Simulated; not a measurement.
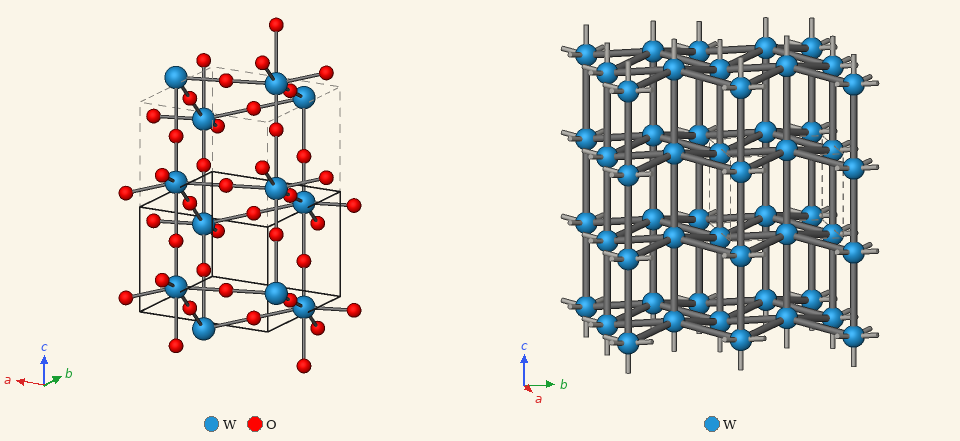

Left: the structure. Right: its underlying net. Nodes are coloured by element. Short stubs are edges that leave the cut-out.

The compound is WO3 (space group P4/nmm, No. 129), taken as the input geometry of an electronic-structure calculation (not necessarily at equilibrium).

Bonds are taken as O–W below 2.5 Å; no other contact counts. Atoms with one bond or none are removed and atoms with two bonds are replaced by edges, until no such atom is left.

The result is a uninodal 6-connected, three-periodic net: W is a 6-connected node. O becomes part of the edges. It is the pcu net, known from NaCl, ReO3 and the B-X framework of perovskite. It is a single net, without interpenetration.

```
node  links  point symbol       coordination sequence
   W      6      4^12.6^3  6 18 38 66 102 146 198 258
```

Timing: the calculation behind this (8 atoms in its input) needed 9.8 s of wall time on 2 threads (processor not recorded). The program was a development build.
